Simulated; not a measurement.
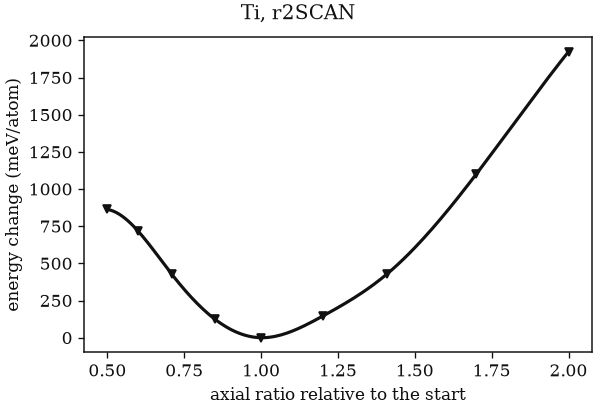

The plot gives the computed energy change against relative axial ratio for Ti, space group Fm-3m (No. 225).

The given structure:
```xyz
1
Lattice="0.0000 2.0300 2.0300 2.0300 0.0000 2.0300 2.0300 2.0300 0.0000" Properties=species:S:1:pos:R:3 pbc="T T T"
Ti    0.0000    0.0000    0.0000
```

How it was computed, with an electronic-structure code: deformation of a crystal at fixed volume, lengths along the axis scaled against those across it, fractional coordinates fixed, by plane-wave density functional theory with PAW datasets, free energies less that of the undisturbed cell, pressure positive in compression; scalar-relativistic. Level: r2SCAN, no spin polarisation.

```
       setting                                             value
   wave cutoff                                            500 eV
        k mesh                                          22×22×22
   occupations                                          Gaussian
smearing width                                           0.15 eV
       k shift                            (0, 0, 0) (mesh steps)
         start                                          as given
          path                                          trigonal
axis direction  (0.5774, 0.5774, 0.5774) (Cartesian unit vector)
```

From this curve and the settings, what does the calculation give for the pressure at the same points?

The pressure goes from 7.2 GPa at relative axial ratio 0.50 to 28.7 GPa at 2.00, not monotonically, with a low of 3.7 GPa at 1.20.

```csv
axial ratio relative to the start,pressure (GPa)
0.50,7.2
0.60,6.4
0.71,5.0
0.85,4.6
1.00,4.4
1.20,3.7
1.41,5.4
1.70,14.5
2.00,28.7
```

Caveats: reference crystal is not relaxed.

Run times: 9 of the runs behind this (r2SCAN single point) took 8.7 to 63 s of wall time each (median 49 s), on one thread of Arm Neoverse V2 or Intel Xeon at 2.5 GHz (Skylake/Cascade Lake). Launch command: `dft run input.yaml --threads 1 --pin off --max-ram 2560MiB --backend cpu --events-out ev --progress --plain --runs-dir out`. The hosts were shared with other jobs. The program was a development build.
